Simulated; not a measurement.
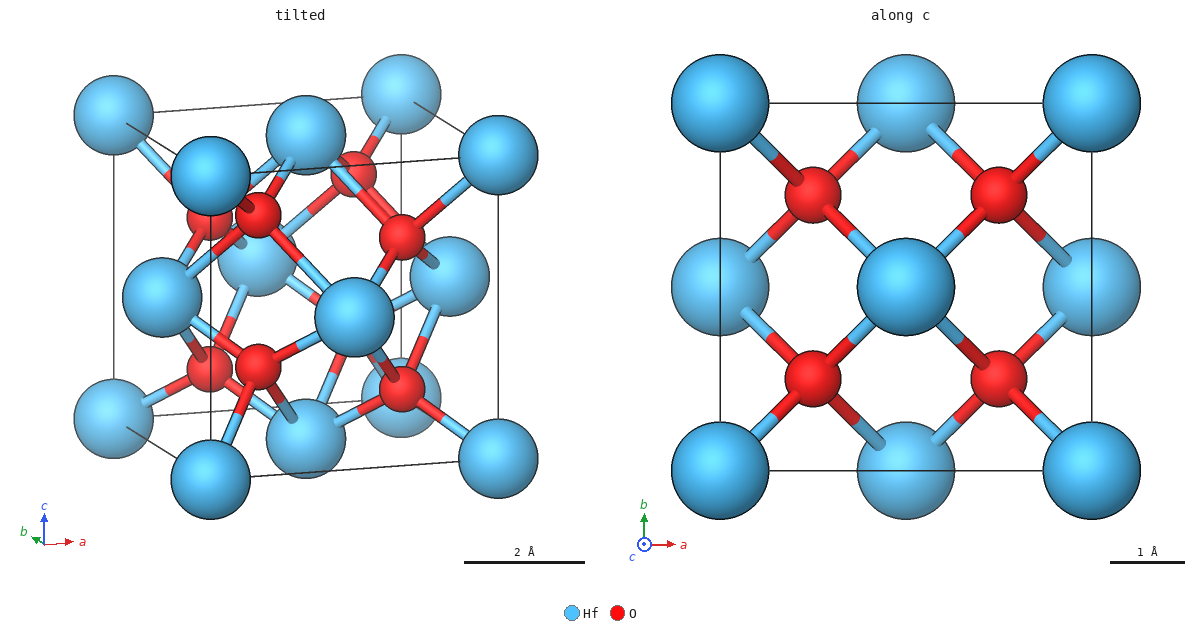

Structure drawing (ball-and-stick), viewed slightly off an axis and along the c axis. Thin lines show the drawn cell (a repeat of the simulation cell), with boundary atoms drawn in all their periodic places.

HfO2, a = 5.088 Å, b = 5.028 Å, c = 5.202 Å, α = 90.00°, β = 90.00°, γ = 90.00°. Strictly the space group is Ccce (No. 68, within 0.01 Å). It is a distorted form of a face-centred cubic structure, space group Fm-3m (No. 225) within 0.60 Å: fluorite (CaF₂ type). Starting structure: a structure listed in the Materials Project. The cell was then strained or its atoms displaced on purpose. It went into a calculation with the program.

This one geometry was computed with an electronic-structure code (DFT, plane waves, PAW) at three levels of theory: PBE, r2SCAN and HSE06. It was relaxed with r2SCAN and then strained.

Which level gives the highest pressure at this volume, and what does that say about its equilibrium volume?

Highest: PBE (5.9 GPa), which points to the largest equilibrium volume. Lowest, with the smallest volume: r2SCAN (0.0 GPa) and HSE06 (-0.1 GPa). Levels within 0.5 GPa of each other can't be told apart.

How does the band gap change with the level of theory?

PBE: a gap of 4.71 eV, indirect; r2SCAN: a gap of 5.25 eV, indirect; HSE06: a gap of 6.35 eV, indirect.

Collect the results in a table.

| level | cutoff (eV) | k-mesh of the run's cell | gap (eV) | pressure (GPa) |
| --- | --- | --- | --- | --- |
| PBE | 420 | 8×8×6 | 4.71 | 5.9 |
| r2SCAN | 500 | 8×8×6 | 5.25 | 0.0 |
| HSE06 | 420 | 4×4×4 | 6.35 | -0.1 |

Gaps are taken on the k-mesh, the band path or extra points of each run.

Wall times with 6 atoms in the input: PBE single point, 8.4 s; r2SCAN single point, 16 s; HSE06 single point, 2.5 min. They ran on 4 threads of Intel Xeon at 2.5 GHz (Skylake/Cascade Lake). Launch command: `dft run input.yaml --threads 4 --pin off --max-ram 4608MiB --backend cpu --events-out ev --progress --plain --runs-dir out`. The times give a sense of scale, and aren't a controlled comparison. The hosts were shared, and the program was a development build.
